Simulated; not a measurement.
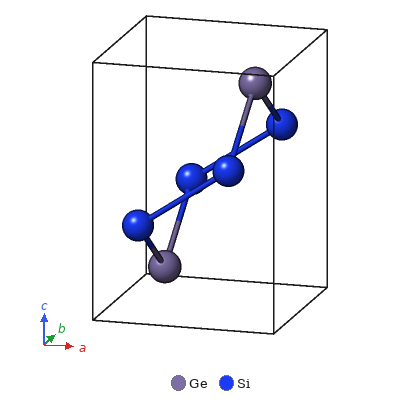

SiGe, space group Pmma (No. 51), a = 3.958 Å, b = 3.963 Å, c = 5.604 Å, α = 90.00°, β = 90.00°, γ = 90.00°. Origin: coordinates from a relaxation with the program, DFT PBE, scalar-relativistic, plane waves, PAW. Forms under 0.4 % of the area are left out.

Question: Which faces does the BFDH rule predict for this crystal?

Answer: The forms computed, by share of the surface:

```csv
form,faces,d (Å),share of area (%)
{001},2,5.604,36.4
{010},2,3.963,32.2
{101},4,3.233,31.5
```

Widths along a, b and c stand as 1.00 : 0.67 : 0.47.

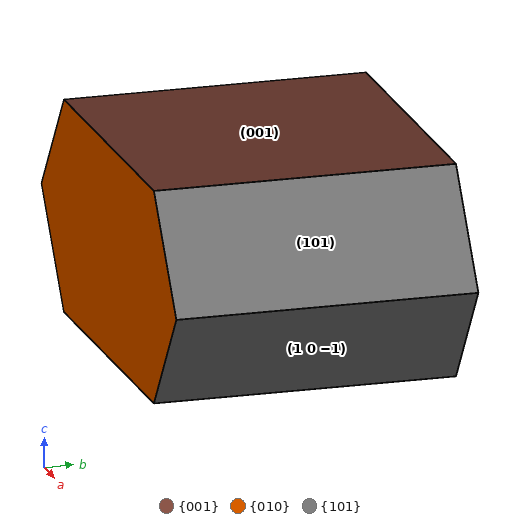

The computed shape, faces indexed. The rule is geometric and ignores bonding and growth conditions.

Cost: the PBE cell relaxation behind this (8 atoms in its input) took 44 s of wall time on one thread of AMD EPYC 9R45 (Zen 5), with a peak memory of 0.63 GiB. The host was shared, and the program was a development build.
